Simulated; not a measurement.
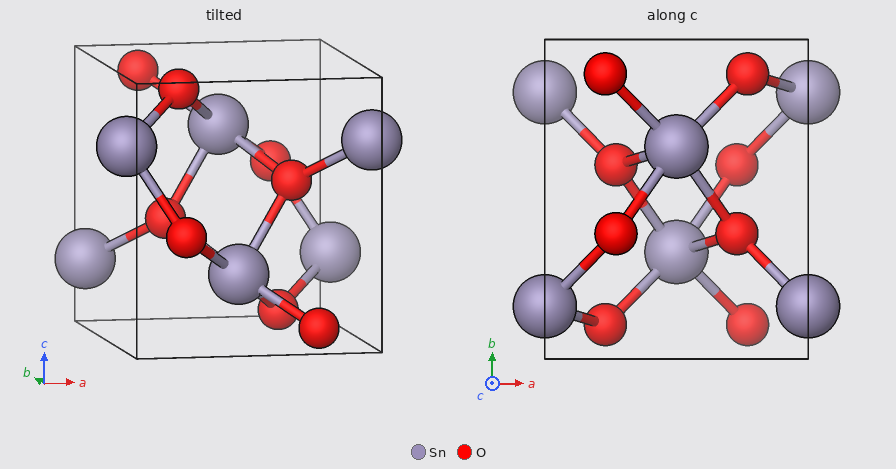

Shown here is a ball-and-stick view of the crystal, taken slightly off an axis and along the c axis. The box is the conventional unit cell; atoms on or close to its faces, edges and corners are drawn wherever they repeat.

SnO₂, space group Pbcn (No. 60), a = 4.731 Å, b = 5.744 Å, c = 5.238 Å, α = 90.00°, β = 90.00°, γ = 90.00°. The cell started as a structure listed in the Materials Project. Earlier steps of the study, as a rule a relaxation of our own, may have changed the cell and positions, so they can lie some per cent off the listed ones. It went into a calculation with the program.

This one geometry was computed with an electronic-structure code (DFT, plane waves, PAW) at five levels of theory: PBE with spin-orbit coupling, r2SCAN, PBE, HSE06 and PBE0. It was relaxed beforehand with r2SCAN.

### Which level gives the highest pressure at this volume, and what does that say about its equilibrium volume?

Highest: PBE with spin-orbit coupling (7.9 GPa) and PBE (7.9 GPa), which points to the largest equilibrium volume. Lowest, with the smallest volume: HSE06 (-1.5 GPa) and PBE0 (-1.6 GPa). Levels within 0.5 GPa of each other can't be told apart.

### How does the band gap change with the level of theory?

PBE: a gap of 1.41 eV, indirect; PBE with spin-orbit coupling: a gap of 1.41 eV, indirect; r2SCAN: a gap of 2.07 eV, indirect; HSE06: a gap of 3.13 eV, direct; PBE0: a gap of 3.84 eV, direct.

### Collect the results in a table.

| level | cutoff (eV) | k-mesh of the run's cell | gap (eV) | pressure (GPa) |
| --- | --- | --- | --- | --- |
| PBE with spin-orbit coupling | 420 | 6×4×6 | 1.41 | 7.9 |
| r2SCAN | 500 | 6×4×6 | 2.07 | 0.0 |
| PBE | 420 | 6×4×6 | 1.41 | 7.9 |
| HSE06 | 420 | 4×4×4 | 3.13 | -1.5 |
| PBE0 | 420 | 4×4×4 | 3.84 | -1.6 |

Gaps are taken on the k-mesh, the band path or extra points of each run.

Timing: 5 timed runs behind this (inputs of 12 atoms) needed 2.8 to 78 s of wall time each (median 8.1 s), on one NVIDIA H100 GPU, with 2 threads of AMD EPYC 7R13 (Zen 3). Of these: PBE band structure, 2.8 s; r2SCAN single point, 3.4 s; HSE06 single point, 74 s; PBE0 single point, 78 s. The times give a sense of scale, and aren't a controlled comparison. The hosts were shared with other jobs. The program was a development build.
